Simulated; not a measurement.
**CaH2O2 (P-3m1): equation of state with a fit in Python**

Where is the equilibrium volume of CaH2O2 (P-3m1), and how stiff is it? Wanted for CaH2O2 (P-3m1): an equation of state with a fit.

All numbers are computed with an electronic-structure code, driven from Python. Level of theory: DFT PBEsol, plane waves, PAW.

### Step 1. Starting point

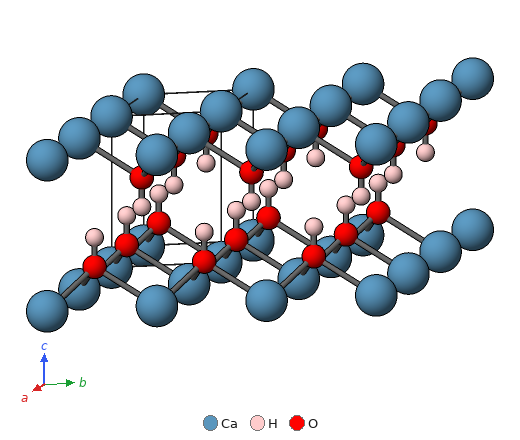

The structure that the script starts from, seen slightly off an axis (calcium blue, hydrogen pink, oxygen red). 3×3×1 cells are drawn. Atoms on cell faces are repeated.

No structure file is read: the coordinates are typed or built in the script.

### Step 2. The code

Input file eos_cah2o2.py:

```python
"""Bulk modulus of CaH2O2 from an E(V) curve."""

import dft
import numpy as np
from scipy.optimize import curve_fit

vectors0 = np.array([
    [3.589, 0.0, 0.0],
    [-1.7945, 3.108165, 0.0],
    [0.0, 0.0, 4.911],
])
sites = [
    ("Ca", (0.0, 0.0, 0.0)),
    ("H", (1 / 3, 2 / 3, 0.5715)),
    ("H", (2 / 3, 1 / 3, 0.4285)),
    ("O", (1 / 3, 2 / 3, 0.7659)),
    ("O", (2 / 3, 1 / 3, 0.2341)),
]


def on_lattice(cell):
    crystal = dft.Crystal(lattice=dft.Lattice.of(cell))
    for symbol, position in sites:
        crystal = crystal.atom(symbol, position)
    return crystal

def vinet(v, e0, v0, b0, b1):
    eta = (v / v0) ** (1 / 3)
    return e0 + 2 * b0 * v0 / (b1 - 1) ** 2 * (2 - (5 + 3 * b1 * (eta - 1) - 3 * eta) * np.exp(-1.5 * (b1 - 1) * (eta - 1)))


def main() -> None:
    # scale the volume, keep shape and fractions
    volumes, energies = [], []
    for scale in np.linspace(0.92, 1.08, 7):
        cell = vectors0 * scale ** (1 / 3)
        calc = (
            on_lattice(cell).calculation()
            .functional("pbesol")
            .basis(630, xc_grid=1)
            .occupations("Fixed")
            .mixing("msr1", ndim=4, beta=0.2)
            .scf(lower_state_search="off", algorithm="density_mixing")
            .kpoints(6, 6, 4)
        )
        r = calc.run().report
        volumes.append(abs(np.linalg.det(cell)) / len(sites))
        energies.append(r["free_energy_ev"] / len(sites))
        print(f"V = {volumes[-1]:8.4f} A^3/atom  F = {energies[-1]:.5f} eV/atom")

    guess = (min(energies), volumes[int(np.argmin(energies))], 0.5, 4.5)
    (e0, v0, b0, b1), _ = curve_fit(vinet, np.array(volumes), np.array(energies), p0=guess, maxfev=20000)
    print(f"Vinet fit: V0 = {v0:.4f} A^3/atom, B0 = {160.21766 * b0:.1f} GPa, B1 = {b1:.2f}")
    print("largest residual", round(1000 * float(np.abs(vinet(np.array(volumes), e0, v0, b0, b1) - energies).max()), 3), "meV/atom")


if __name__ == "__main__":
    main()
```

### Step 3. The input behind the calls

The engine receives this input (first run):

```yaml
crystal:
  lattice:
    - [3.4906212972994743, 0.0, 0.0]
    - [-1.7453106486497372, 3.0229665490445305, 0.0]
    - [0.0, 0.0, 4.776383725560802]
  atoms:
    - { symbol: Ca, position: [0.0, 0.0, 0.0] }
    - { symbol: H, position: [0.3333333333333333, 0.6666666666666666, 0.5715] }
    - { symbol: H, position: [0.6666666666666666, 0.3333333333333333, 0.4285] }
    - { symbol: O, position: [0.3333333333333333, 0.6666666666666666, 0.7659] }
    - { symbol: O, position: [0.6666666666666666, 0.3333333333333333, 0.2341] }
basis:
  ecutwfc: 630.0
  xc_grid: 1
kpoints:
  mp_grid:
    grid: [6, 6, 4]
hamiltonian:
  xc: pbesol
scf:
  algorithm: density_mixing
  lower_state_search: "off"
  mixing:
    algorithm: msr1
    beta: 0.2
    ndim: 4
  occupations:
    method: fixed
```

### Step 4. The run

Launch:

```console
$ python eos_cah2o2.py
```

The program printed:

```text
V =  10.0801 A^3/atom  F = -590.22773 eV/atom
V =  10.3723 A^3/atom  F = -590.24110 eV/atom
V =  10.6645 A^3/atom  F = -590.24872 eV/atom
V =  10.9566 A^3/atom  F = -590.25132 eV/atom
V =  11.2488 A^3/atom  F = -590.24952 eV/atom
V =  11.5410 A^3/atom  F = -590.24387 eV/atom
V =  11.8332 A^3/atom  F = -590.23485 eV/atom
Vinet fit: V0 = 10.9769 A^3/atom, B0 = 89.7 GPa, B1 = 3.99
largest residual 0.003 meV/atom
```

It took 14 s on 1 thread, shared host.

### Step 5. What changed from run to run

The engine's inputs for some of the other runs:

Run 3, against run 1:

```diff
@@ -3,3 +3,3 @@
-    - [3.4906212972994743, 0.0, 0.0]
-    - [-1.7453106486497372, 3.0229665490445305, 0.0]
-    - [0.0, 0.0, 4.776383725560802]
+    - [3.556809925175454, 0.0, 0.0]
+    - [-1.778404962587727, 3.080287579014479, 0.0]
+    - [0.0, 0.0, 4.866952784211939]
```

Run 6, against run 1:

```diff
@@ -3,3 +3,3 @@
-    - [3.4906212972994743, 0.0, 0.0]
-    - [-1.7453106486497372, 3.0229665490445305, 0.0]
-    - [0.0, 0.0, 4.776383725560802]
+    - [3.6517026020299, 0.0, 0.0]
+    - [-1.82585130101495, 3.1624670431981787, 0.0]
+    - [0.0, 0.0, 4.996798963100819]
```

Run 7, against run 1:

```diff
@@ -3,3 +3,3 @@
-    - [3.4906212972994743, 0.0, 0.0]
-    - [-1.7453106486497372, 3.0229665490445305, 0.0]
-    - [0.0, 0.0, 4.776383725560802]
+    - [3.682262203573599, 0.0, 0.0]
+    - [-1.8411311017867995, 3.1889324329814253, 0.0]
+    - [0.0, 0.0, 5.0386151244775546]
```

Lines on the test bed's own set-up are left out of the output.

### Step 6. The runs side by side

One row for each of the 7 runs:

| run | volume (Å³/atom) | energy from run 4 (meV/atom) | gap on the mesh (eV) | SCF cycles | CPU time (s) |
| --- | --- | --- | --- | --- | --- |
| 1 | 10.080 | 23.59 | 4.42 | 7 | 1.5 |
| 2 | 10.372 | 10.22 | 4.31 | 7 | 1.4 |
| 3 | 10.664 | 2.60 | 4.21 | 7 | 1.5 |
| 4 | 10.957 | 0.00 | 4.10 | 7 | 1.8 |
| 5 | 11.249 | 1.80 | 4.00 | 7 | 1.7 |
| 6 | 11.541 | 7.45 | 3.91 | 7 | 1.7 |
| 7 | 11.833 | 16.47 | 3.82 | 7 | 1.8 |

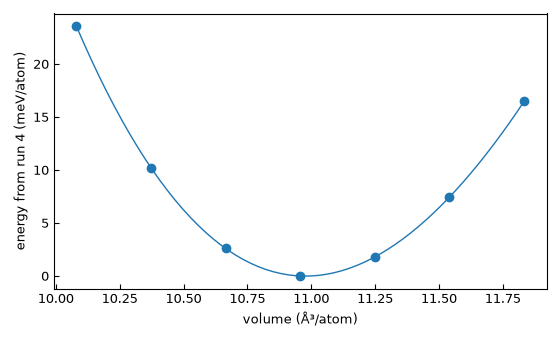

Energy against volume; the line is a third-order Birch-Murnaghan fit.

### Step 7. Results

```
                      quantity           value
                 runs compared               7
               range of energy  23.59 meV/atom
lowest point, volume (Å³/atom)          10.957
      equilibrium volume (fit)   10.98 Å³/atom
            bulk modulus (fit)          90 GPa
```

**Reading.** A third-order Birch-Murnaghan fit through the 7 points has its minimum at 10.98 Å³ an atom, 0.2 % above the typed cell, with a bulk modulus of 90 GPa and dB/dP = 4.0. From that minimum the energy rises by 23.6 meV an atom on the compressed side and 16.5 meV on the expanded side. Caveats:
- Shape and fractional positions are held along the curve, so the bulk modulus is an upper value where they are free to relax, by a factor of two or more in layered or hydrogen-bonded cells.
